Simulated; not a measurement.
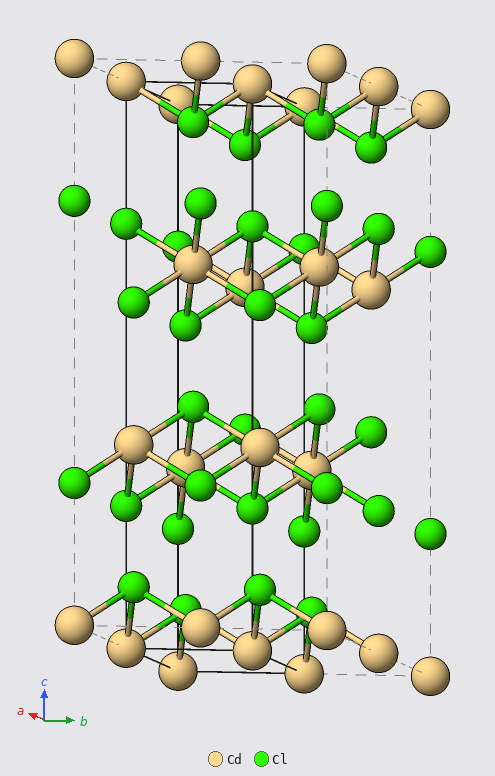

The crystal in a ball-and-stick representation, seen from a general direction. The structure is repeated 2×2×1 times; solid lines mark one conventional unit cell.

CdCl₂, space group R-3m (No. 166), a = 3.83 Å, b = 3.83 Å, c = 17.46 Å, α = 90.00°, β = 90.00°, γ = 120.00°.

All computed values are from DFT, r2SCAN, plane waves, PAW. Settings: an energy cutoff of 500 eV, k-points about 0.32 Å⁻¹ apart, no spin polarisation.

### Does it come out as a metal, or with a gap?

An insulator at this level, with a gap of 4.16 eV, indirect; the smallest direct gap is 4.38 eV.

### How large is ε∞?

ε∞ averages 3.3.

Provenance: a structure as deposited in the Crystallography Open Database. Earlier steps of the study may have refined or changed the cell and positions. A calculation with the program used it as input.

Time and hardware: the run behind this (3 atoms in its input) took 3.7 min on 2 threads of Intel Xeon Platinum 8488C (Sapphire Rapids). The host was shared with other jobs. The program was a development build.
